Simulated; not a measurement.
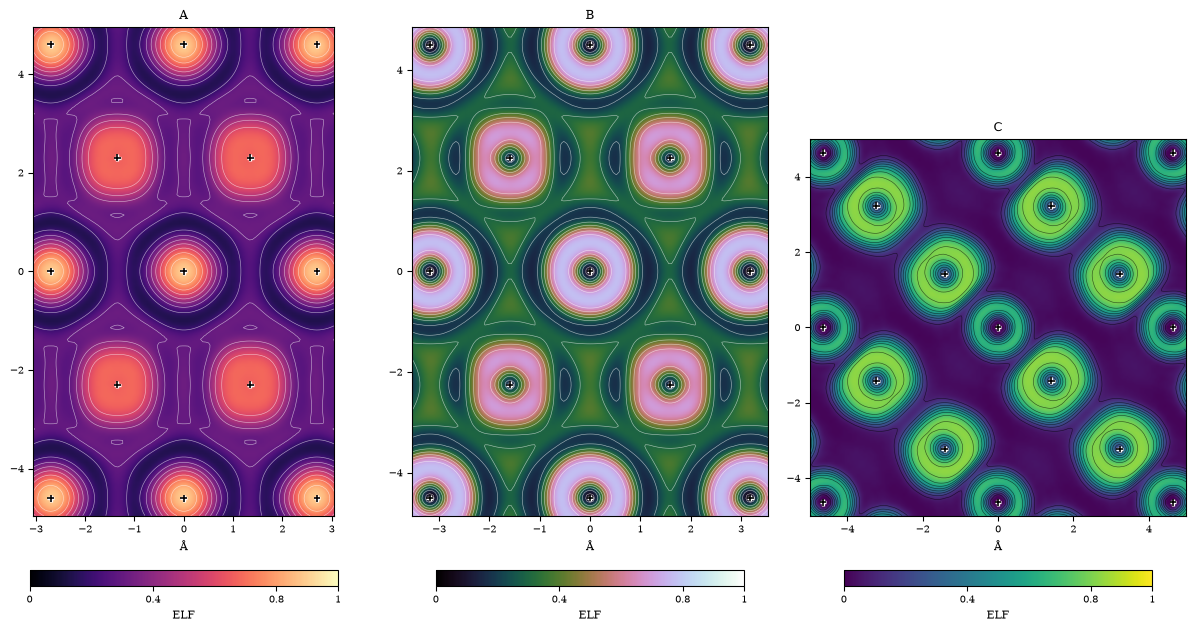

The ELF of 3 systems, each on a plane through atoms (crosses mark nuclei in the plane).

All numbers below come from DFT PBE, scalar-relativistic, plane waves, PAW.

System 1: NbRu, the (101̄) plane of the conventional cell. Space group Pm-3m; computed pressure about −2 GPa in this cell; computed without spin polarisation.

System 2: FePt, the (101̄) plane of the conventional cell. Space group P4/mmm; changed on purpose from its base cell (volume × 0.97, shape and atoms relaxed); computed pressure about 7 GPa in this cell; spin-polarised.

```cif
data_structure
_symmetry_space_group_name_H-M 'P 1'
_symmetry_Int_Tables_number 1
_cell_length_a 2.7012
_cell_length_b 2.7012
_cell_length_c 3.7285
_cell_angle_alpha 90.000
_cell_angle_beta 90.000
_cell_angle_gamma 90.000
_cell_volume 27.21
loop_
_atom_site_label
_atom_site_type_symbol
_atom_site_fract_x
_atom_site_fract_y
_atom_site_fract_z
_atom_site_occupancy
Fe1 Fe 0.00000 0.00000 0.00000 1
Pt1 Pt 0.50000 0.50000 0.50000 1
```

System 3: TiO$_{2}$, the (001) plane of the conventional cell. Space group P4₂/mnm; computed without spin polarisation.

Question: Match each panel to its system.

Answer: Panel A is system 2, FePt: the plane holds Fe and Pt. Fe–Pt (2.67 Å): the ELF is about 0.30 at the midpoint. Panel B is system 1, NbRu: the plane holds Nb and Ru. Nb–Ru (2.76 Å): the ELF is about 0.25 at the midpoint; no localised pair shows between them. Panel C is system 3, TiO$_{2}$: the plane holds Ti and O. Ti–O (2.00 Å): the ELF peaks at about 0.85 in the valence shell of O, 0.6 Å from its nucleus, and is about 0.20 at the midpoint (no shared electron pair shows on this line).

Wall time of the runs: PBE single point (2 atoms), 5.4 s on one thread of Intel Xeon Platinum 8375C (Ice Lake); PBE cell relaxation (6 atoms), 32 s on 2 threads of Arm Neoverse V1; PBE fixed-volume relaxation (2 atoms), 43 s on one thread of Intel Xeon Platinum 8488C (Sapphire Rapids). Launch command of the longest: `dft run input.yaml --threads 1 --pin off --max-ram 2560MiB --backend cpu --events-out ev --progress --plain --runs-dir out`. This isn't a like-for-like benchmark. The hosts were shared, so the times are rough. The program was a development build.
